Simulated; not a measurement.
**Run report: Al2Cu, geometry relaxation (part 1 of 2)**

- system: Al2Cu (I4/mmm, 3 atoms in the cell)
- method: DFT r2SCAN, scalar-relativistic, plane waves, PAW, no spin polarisation

The structure derives from a Materials Project entry. Figures and captions count atoms from 1; the log counts them from 0 in places.

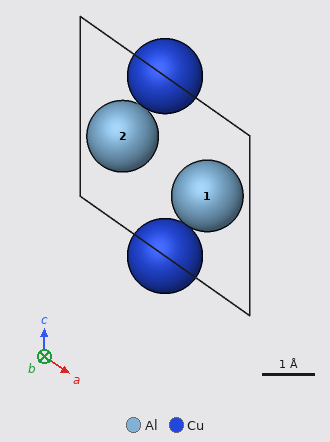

Fig. 1: The input geometry (spheres-only view of the cell of the calculation, along the b axis; atoms are numbered from 1 in the order of the input). An atom can appear more than once, as a periodic image.

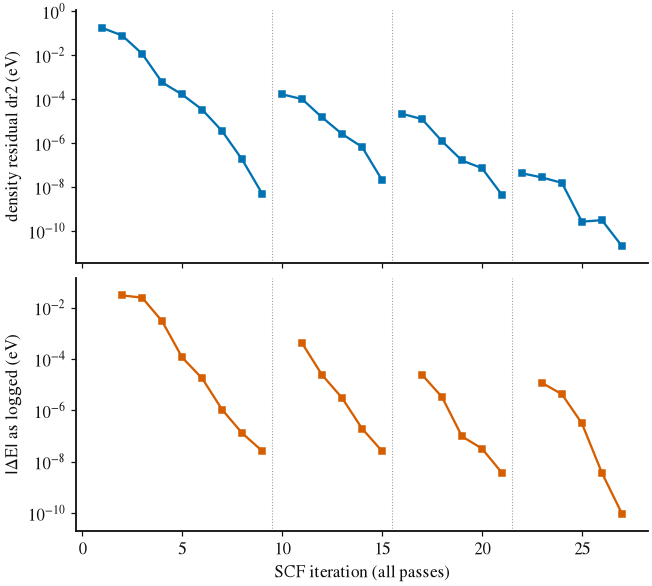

Fig. 2: Convergence of the self-consistent field: density residual dr2 and size of the energy change against the SCF iteration. The dotted lines part the SCF passes of the relaxation: geometry steps, rejected trials and re-solves on a re-selected basis. The passes take 9, 6, 6 and 6 iterations.

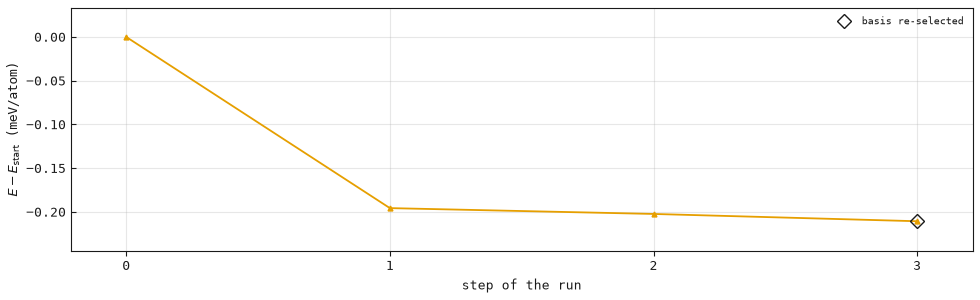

Fig. 3: Progress of the relaxation, step by step (the first geometry is step 0 here and step 1 in the log).

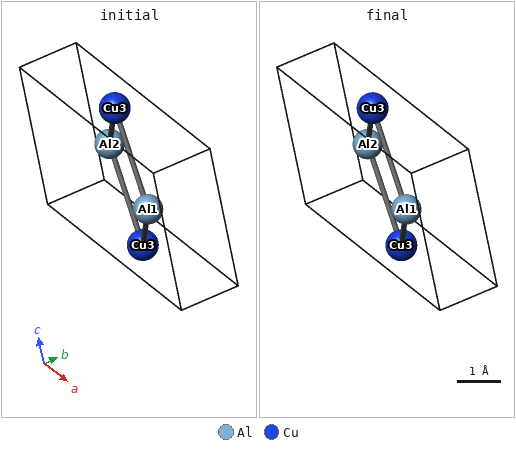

Fig. 4: Before (left) and after (right) the relaxation, at one scale (ball-and-stick view of the cell of the calculation, seen slightly off an axis). No atom moves by more than 0.005 Å relative to the cell. The volume changes by +0.3 %, with a = b = c 4.046 → 4.055 Å (+0.2 %), α 119.8° → 120.0°, β 119.8° → 120.0°, γ 90.4° → 90.0°. The space group (tolerance 0.01 Å) goes from I4/mmm (No. 139) to Fm-3m (No. 225). After 2 geometry steps the energy has fallen by 0.2 meV per atom. All forces vanish by symmetry, so only the cell relaxes. Pressure: 0.29 GPa at the start and 0.00 GPa at the end. A last SCF at the same geometry on a re-selected plane-wave basis shifts the energy by next to nothing (0.0 meV per atom). (Atoms are counted from 1 in the order of the input.)

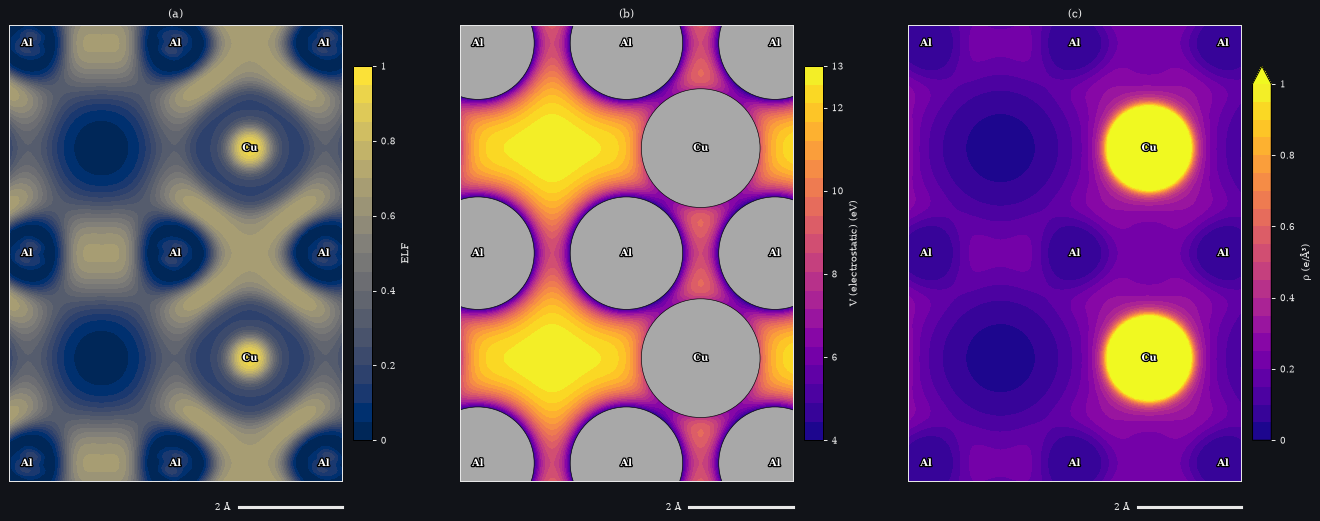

Fig. 5: (a) ELF; (b) electrostatic potential (local pseudopotential plus Hartree) felt by an electron; (c) valence pseudo-density on the (11̄0) plane of the conventional cell. Grey discs, where drawn, cover atomic cores. Atoms in the plane: Al and Cu. Al–Cu (2.48 Å): ρ at the midpoint is about 0.32 e/Å³; the ELF peaks at about 0.70 between the atoms. Away from the nuclei the density in this plane falls to 0.03 e/Å³ at its lowest. The strong features right at Cu lie inside the PAW spheres (semicore, d or f shells) and say nothing about bonding. Outside the cores the potential energy rises away from the atoms and is highest about 2.5 Å from the nearest atoms; outside the discs it spans about 9 eV, and its zero is arbitrary. The plotted fields are those of the smooth pseudo-waves, so they aren't physical inside the PAW spheres.

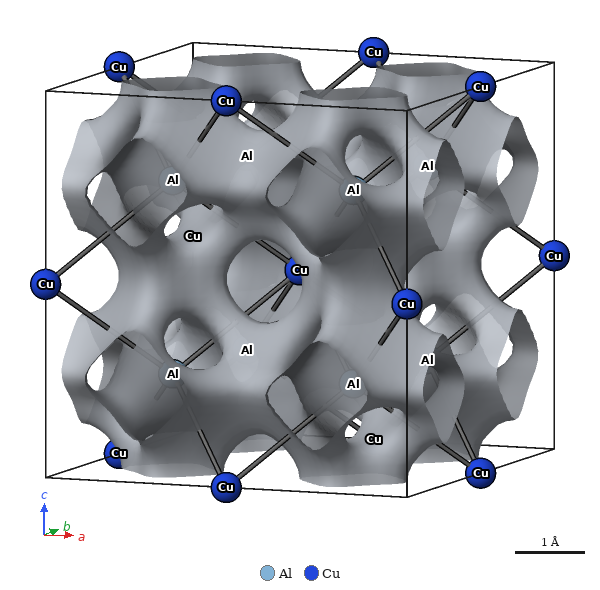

Fig. 6: Isosurface of the electron localisation function at 0.5 (grey), seen slightly off an axis. Only the valence region is drawn (cores and ρ < 0.01 e/Å³ removed). Sticks mark near contacts. The outline is the cell set on symmetry axes. Values along some short contacts: Al–Cu (2.48 Å): the ELF peaks at about 0.70 between the atoms.

These pictures come from the run below.

### Input file
```yaml
crystal:
  lattice:
    - [-2.0303375, 2.0303375, 2.851094]
    - [2.0303375, -2.0303375, 2.851094]
    - [2.0303375, 2.0303375, -2.851094]
  atoms:
    - { symbol: Al, position: [0.75, 0.25, 0.5] }
    - { symbol: Al, position: [0.25, 0.75, 0.5] }
    - { symbol: Cu, position: [0.5, 0.5, 0.0] }
basis:
  ecutwfc: 500
kpoints:
  mp_grid: { grid: [14, 14, 14] }
hamiltonian:
  xc: r2scan
scf:
  occupations: { method: gaussian, width: 0.1 }
output:
  forces: true
  stress: true
  eigenvalues: true
  write_density: true
  write_potential: true
  elf: true
  volumetric_format: npy
relax:
  adjacent_minimum: "off"
  f_tol: 0.005
  max_steps: 80
  cell: { stress_tol: 0.05 }
```

Command:
```bash
dft run input.yaml --threads 1 --pin off --max-ram 2560MiB --backend cpu --events-out ev --progress --plain --runs-dir out
```

### Output
```
Engine: dft, x86_64-unknown-linux-gnu
Pseudopotentials: kind: paw
Pseudopotential: Al, paw, valence charge 3, recommended cutoff 500 eV (meta_gga), Al.paw
Pseudopotential: Cu, paw, valence charge 19, recommended cutoff 500 eV (meta_gga), Cu.paw
Functional definition: r2SCAN
  parameter k0 = 0.174
  parameter k1 = 0.065
  parameter a1 = 4.9479
  exchange = r2scan_x(k0 = k0, k1 = k1, a1 = a1)
  correlation = r2scan_c
Crystal: 3 atoms, lattice volume = 47.012 Å³
Basis set: ecut = 500 eV, 1243 PW (Γ), exchange–correlation on 120×120×120 points (64 copies of the dense FFT grid, shifted against one another)
Bands: 17, of which v1, the nominal top of the filled ones, is band 13 counted from 1 (12 counted from 0)
Symmetry: 16 space group operations
Space group: I4/mmm (ITA 139), of the structure as read, at distance tolerance 3.6e-5 Å
k-points: 244 of 2744
Non-local potential: Al, projectors of the file, l = 0: 2, l = 1: 2, l = 2: 1
Non-local potential: Cu, projectors of the file, l = 0: 3, l = 1: 2, l = 2: 3, l = 3: 1
PAW form: soft (Blöchl's): semilocal exchange-correlation on the pseudo side does not see the compensation charge
PAW frozen core: Al, regenerated for the run's functional (the file was generated under x = pbe(κ = 0.804, μ = 0.2195149727645171), c = pbe(β = 0.06672455060314922))
PAW frozen core: Cu, regenerated for the run's functional (the file was generated under x = pbe(κ = 0.804, μ = 0.2195149727645171), c = pbe(β = 0.06672455060314922))
PAW one-centre angular grid: Al, 302 points (default); XC on 160 Gauss nodes
PAW one-centre angular grid: Cu, 590 points (default); XC on 160 Gauss nodes
Initial density: superposition of atomic densities (neutral atoms: chi_scale 0, normalization atom), corrected by the library's trained network
Initial wavefunctions: pseudopotential atomic-orbital guess
Functional: x = r2scan, c = r2scan; τ floored in thin density (d = 2e-4 eV/Å³)
SCF iter   1: F=—  HF=-7712.690882 eV  |F-HF|=—  |Δ(HF+E_count)|=         —  Δρ=2.29e-2  dr2=1.77e-1  dr2_τ=1.14e-2  ethr=1.77e-3  ⟨swp⟩=5.2  Hψ=21157  notcnv=0
preconditioner: auto → Kerker (q_TF=auto, 2.456 Å⁻¹)  [metal: Δε(μ)=0.007 eV  Ē_g=9.156 eV  σ=0.100 eV  W_gap=0.04  n_scr=14 (ndim 8)  ℏωp=22.3 eV  f_vac=0.001  D(μ)=0.93/eV (n_scr^D=0)]
SCF iter   2: F=—  HF=-7712.720951 eV  |F-HF|=—  |Δ(HF+E_count)|=   3.01e-2  Δρ=1.84e-2  dr2=7.97e-2  dr2_τ=8.81e-4  ethr=7.07e-4  ⟨swp⟩=2.0  Hψ=8871  notcnv=0  defer=76
SCF iter   3: F=—  HF=-7712.696272 eV  |F-HF|=—  |Δ(HF+E_count)|=   2.47e-2  Δρ=4.40e-3  dr2=1.18e-2  dr2_τ=2.84e-5  ethr=3.19e-4  ⟨swp⟩=2.0  Hψ=6886  notcnv=0  defer=76
SCF iter   4: F=—  HF=-7712.693295 eV  |F-HF|=—  |Δ(HF+E_count)|=   2.98e-3  Δρ=1.40e-3  dr2=5.85e-4  dr2_τ=8.38e-6  ethr=4.71e-5  ⟨swp⟩=1.0  Hψ=6101  notcnv=0  defer=75
SCF iter   5: F=—  HF=-7712.693412 eV  |F-HF|=—  |Δ(HF+E_count)|=   1.16e-4  Δρ=5.51e-4  dr2=1.65e-4  dr2_τ=8.32e-7  ethr=2.34e-6  ⟨swp⟩=2.0  Hψ=5467  notcnv=0  defer=75
SCF iter   6: F=—  HF=-7712.693394 eV  |F-HF|=—  |Δ(HF+E_count)|=   1.79e-5  Δρ=2.43e-4  dr2=3.40e-5  dr2_τ=1.03e-7  ethr=6.58e-7  ⟨swp⟩=2.0  Hψ=6156  notcnv=0  defer=75
SCF iter   7: F=—  HF=-7712.693393 eV  |F-HF|=—  |Δ(HF+E_count)|=   1.08e-6  Δρ=7.66e-5  dr2=3.57e-6  dr2_τ=1.00e-8  ethr=1.36e-7  ⟨swp⟩=1.0  Hψ=4126  notcnv=0  defer=75
SCF iter   8: F=—  HF=-7712.693393 eV  |F-HF|=—  |Δ(HF+E_count)|=   1.32e-7  Δρ=1.52e-5  dr2=1.82e-7  dr2_τ=7.15e-10  ethr=1.43e-8  ⟨swp⟩=2.0  Hψ=5882  notcnv=0  defer=75
SCF iter   9: F=-7712.693393 eV  HF=-7712.693393 eV  |F-HF|=2.38e-9  |Δ(HF+E_count)|=   2.67e-8  Δρ=2.88e-6  dr2=5.14e-9  dr2_τ=4.23e-11  ethr=4.00e-10  ⟨swp⟩=8.6  Hψ=22806  notcnv=0
SCF 1 converged in 9 iterations: F = -7712.693393 eV  dr2 = 5.14e-9
  greatest PAW one-centre occupation: 1.000 electrons in one spin orbital (limit 2), on the Cu atom at site 2 (counted from 0), in its partial waves of l = 0
relax step   1: F+E_penalty+E_count = -7712.69339262 eV  Δ(F+E_penalty+E_count) = +0.000e0 eV  max|allowed force component| = 3.469e-18 eV/Å  Δτ_max = 0.0000 Å  P = +0.291 GPa  Ω = 47.012 Å³  (9 SCF iters, dr2 threshold 1.00e-7 eV, accepted)
Crystal: 3 atoms, lattice volume = 47.102 Å³
Initial density: handed on by an earlier stage of this run
Initial wavefunctions: those handed on with the density
iter 1 solved again at ethr=7.78e-7 eV; its pass at ethr=3.10e-3 eV (dr2=1.94e-4 eV) is discarded
```

A run of the r2SCAN cell relaxation behind this (3 atoms in its input) needed 88 s of wall time on one thread of Arm Neoverse V2, with a peak memory of 0.62 GiB. The host was shared with other jobs. The program was a development build.
